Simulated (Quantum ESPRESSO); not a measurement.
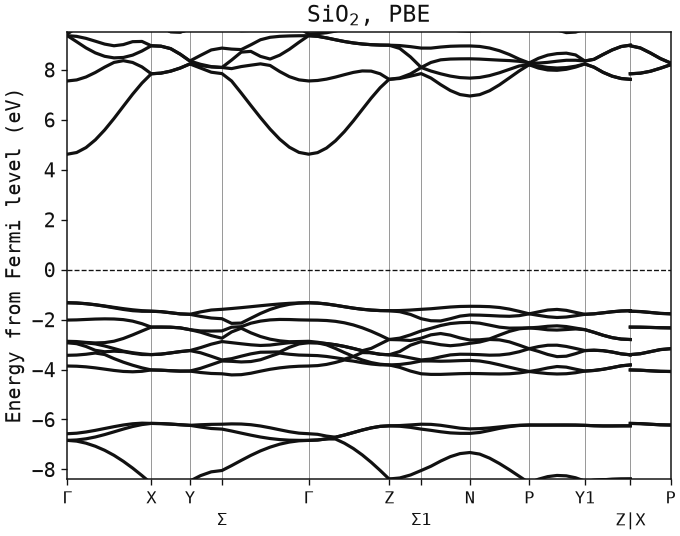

Band structure. Energies are counted from the Fermi level. The path has few k points, so lines between them are rough.

The material is SiO2, space group I-42d, 6 atoms in the primitive cell; a = 4.955 Å, c = 7.311 Å (tetragonal axes).

Quantum ESPRESSO 7.5; PBE, GBRV 1.5 PBE, no spin polarisation, no spin-orbit coupling, 5×5×5 k mesh, 612 eV cutoff, Fermi-Dirac smearing of 0.05 eV.

Q: Is there a gap? Give its size, its kind and where the band edges lie.

A: The bands leave a gap. The gap along this path is 5.95 eV and direct: both edges lie at Γ.

Q: What are the direct gaps at Y, Y1 and Σ1?

A: The direct gaps are 10.02 eV at Y, 10.02 eV at Y1 and 9.44 eV at Σ1.

Q: How many bands meet at the valence-band top?

A: Two bands meet at the valence-band top at Γ: it is doubly degenerate (spin aside).

Q: How much do the top valence band and the lowest conduction band disperse along the path?

A: The top valence band spans 0.5 eV and the lowest conduction band 3.6 eV.

LDA, GGA and most meta-GGA functionals understate gaps. The cell is at 5 GPa in this functional. The usual form of SiO2 is α-quartz. In reduced coordinates of the cell that was run, X is (0, 0, 0.5), Y is (−0.23, 0.23, 0.5), Σ is (−0.365, 0.365, 0.365), Z is (0.5, 0.5, −0.5), Σ1 is (0.365, 0.635, −0.365), N is (0, 0.5, 0), P is (0.25, 0.25, 0.25) and Y1 is (0.5, 0.5, −0.23).

Timing: the Quantum ESPRESSO run behind this (6 atoms in its input) took 15 min of wall time on one thread of Arm Neoverse V1. The host was shared, so the time is rough.
